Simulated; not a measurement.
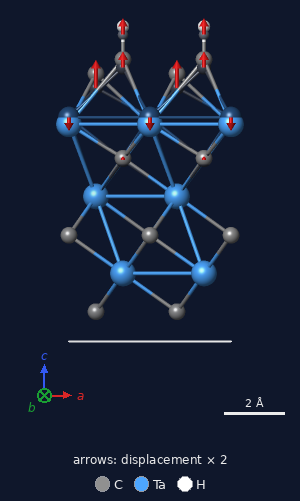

This is a constrained relaxation of a slab of composition Ta3HC5 (cut from the Fm-3m phase). The starting structure is drawn faded, the final one solid; red arrows show the displacements, 2 times their true length.

Style: ball-and-stick. Shown: the 2 × 2 repeat of the cell, outlined in the plane, without the vacuum, along the b axis.

Case: CH put at a hollow C-Ta site. The slab is the (1 1 1) face of TaC with CH on it. 3 atoms are held fixed.

The calculation used an electronic-structure code, DFT PBEsol, scalar-relativistic, plane waves, PAW. (plane-wave cutoff 420 eV; k-point mesh 9 × 9 × 1; occupations gaussian; smearing width 0.1 eV; no spin polarisation; dipole correction; atoms relaxed in a fixed cell; force threshold 0.03 eV/Å; at most 70 steps)

### Atoms of which element are displaced furthest, and by how much?

Carbon: up to 0.47 Å, against 0.28 Å for hydrogen.

### Describe the change and its energy.

After 9 accepted moves (10 points after the start) the energy has fallen by 1.533 eV per cell of the calculation. The largest force component left free by the constraints goes from 5 to 0.012 eV/Å. The line search rejected the trial step at point 7 of the run, counted from 0. A C atom moves most: 0.47 Å along the normal (+c). By element the largest moves are C 0.47 Å, H 0.28 Å, Ta 0.23 Å. The cell stays as it was. Some distances before and after: C–Ta 2.069 → 2.483 Å, C–Ta 2.470 → 2.833 Å, Ta–Ta 3.208 → 3.023 Å, C–Ta 2.307 → 2.140 Å. Bond angles that change, for instance: Ta–C–Ta 98.7° → 78.4°, Ta–C–Ta 78.9° → 67.3°, Ta–C–Ta 85.7° → 94.3°.

Limits of the set-up: the periodic images lie only 3.1 Å apart, so the values are limited by the cell's size.

Time and hardware: the PBEsol relaxation behind this (9 atoms in its input) needed 64 s on 2 threads of Arm Neoverse V2, with a peak memory of 0.49 GiB. The command was `dft run input.yaml --threads 2 --pin off --max-ram 5120MiB --backend cpu --events-out ev --progress --plain --runs-dir out`. The host was shared with other jobs. The program was a development build.
